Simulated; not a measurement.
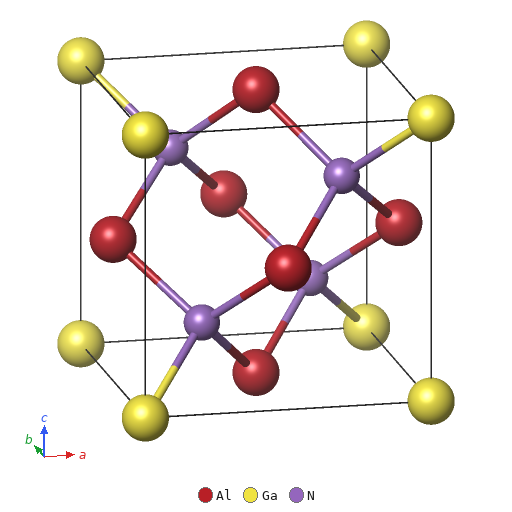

System: Al₃GaN₄, space group P-43m (No. 215). The picture shows the cell.

Structure:
```
CELL_PARAMETERS angstrom
4.40718 0.00000 0.00000
0.00000 4.40718 0.00000
0.00000 0.00000 4.40718
ATOMIC_POSITIONS crystal
Al 0.50000 0.50000 0.00000
Al 0.50000 0.00000 0.50000
Al 0.00000 0.50000 0.50000
Ga 0.00000 0.00000 0.00000
N 0.74471 0.74471 0.25529
N 0.74471 0.25529 0.74471
N 0.25529 0.74471 0.74471
N 0.25529 0.25529 0.25529
```

How it was computed, with an electronic-structure code: proper piezoelectric stress tensor of an insulator from Berry phases at small strains, Voigt columns xx yy zz yz xz xy, Cartesian axes of the cell vectors; plane waves with PAW datasets, Γ-centred k mesh. Level: PBEsol, no spin polarisation.

wave cutoff 420 eV; k mesh 6×6×6; occupations fixed; pressure 0 GPa; ions clamped; strain amplitude 0.002.

Describe the result: the piezoelectric tensor e in Voigt notation.

The largest components, equal in size at 0.707 C/m², are e14, e25 and e36. Three components exceed 1 % of the largest: e14 = −0.707, e25 = −0.707, e36 = −0.707 C/m².

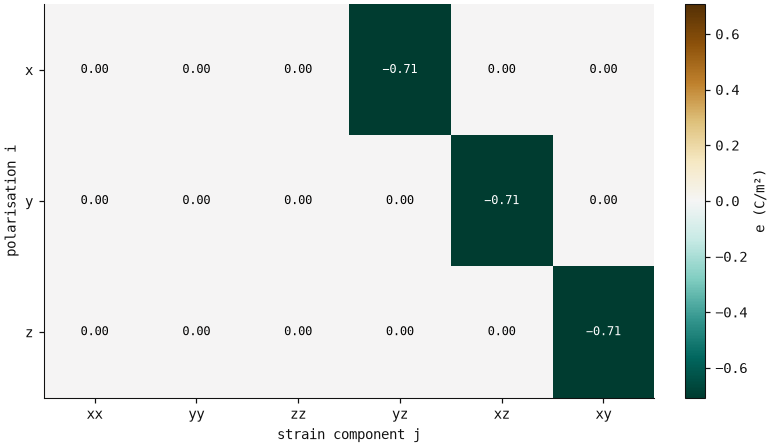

The PBEsol elastic-constant run behind this (8 atoms in its input) took 63 s of wall time on 2 threads of Arm Neoverse V1, with a peak memory of 0.47 GiB. Launch command: `dft run input.yaml --threads 2 --pin off --max-ram 6144MiB --backend cpu --events-out ev --progress --plain --runs-dir out`. The host was shared, and the program was a development build.
